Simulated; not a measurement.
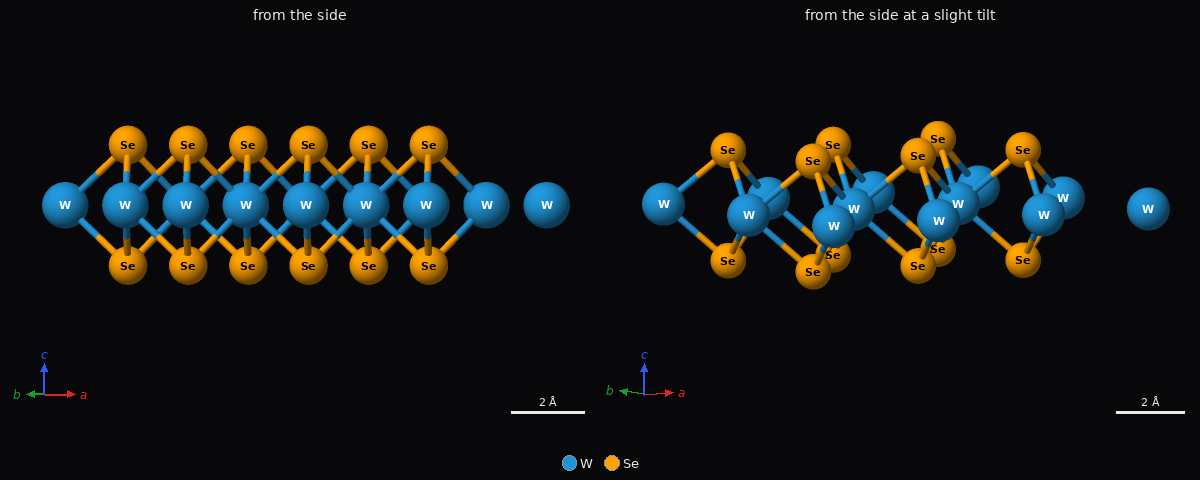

A ball-and-stick picture of a periodic sheet, seen from the side and from the side at a slight tilt. The surface normal points up in side views; the vacuum is left out. 3×2 cells are drawn in the plane, with atoms at the edges repeated.

The cell holds 1 W, 2 Se.

**What do the upper and lower surfaces expose?**

The top face ends in Se, the bottom face in Se. The two faces are alike.

**How far does the slab extend along the normal?**

About 3.3 Å from the lowest to the highest atom.

**What layers make up the slab, from top to bottom?**

Three planes: Se / W / Se.

**How are the atoms bonded?**

Around each W lie six Se in a trigonal prismatic arrangement at about 2.5 to 2.6 Å. Se is surrounded by three W in a trigonal pyramidal arrangement at about 2.5 to 2.6 Å. Some metal-metal contacts may not be counted. The contacts within bonding distance build WSe2 layers parallel to the surface.

The model was built from a structure listed in the Materials Project. The cell was then strained or its atoms displaced on purpose. A calculation with the program used it as input.

At this level of theory the run's own cell isn't at rest (forces up to 1.9 eV/Å), so its distances can differ from those at equilibrium, the more so the softer the solid.

The r2SCAN single point behind this (3 atoms in its input) took 45 s of wall time on one thread of Intel Xeon 6975P-C (Granite Rapids), with a peak memory of 1.1 GiB. Command: `dft run input.yaml --threads 1 --pin off --max-ram 2560MiB --backend cpu --events-out ev --progress --plain --runs-dir out`. The host was shared, so the time is rough. The program was a development build.
